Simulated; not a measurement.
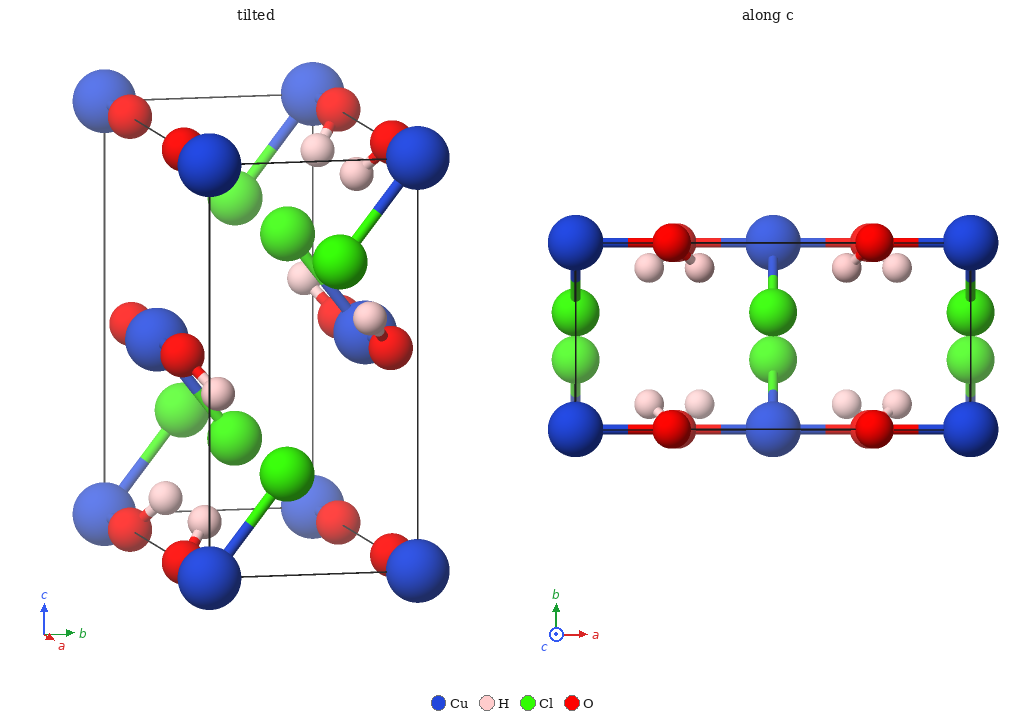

Drawn in the ball-and-stick manner and seen slightly off an axis and along the c axis. One conventional unit cell is framed, with atoms on its boundary repeated.

- The material is CuH4Cl2O2.
- Space group Pmna (No. 53), lattice primitive orthorhombic.
- One cell contains 2 Cu, 8 H, 4 Cl, 4 O, 18 atoms in all.
- Cu is coordinated by two Cl and two O in a distorted square planar arrangement. The coordination shell of H holds one O. About every Cl there is one Cu. Each O atom is coordinated by two H and one Cu in a distorted trigonal planar arrangement.
- The bonds build separate CuH4Cl2O2 groups.

The initial geometry was a structure based on an entry of the Crystallography Open Database. The geometry comes from a coarse first relaxation with DFT PBE+U+D3(BJ), scalar-relativistic, plane waves, PAW.

Cost: the PBE+U+D3(BJ) cell relaxation behind this (18 atoms in its input) took 2 min of wall time on 4 threads of Intel Xeon Platinum 8488C (Sapphire Rapids), with a peak memory of 1.4 GiB. The host was shared, and the program was a development build.
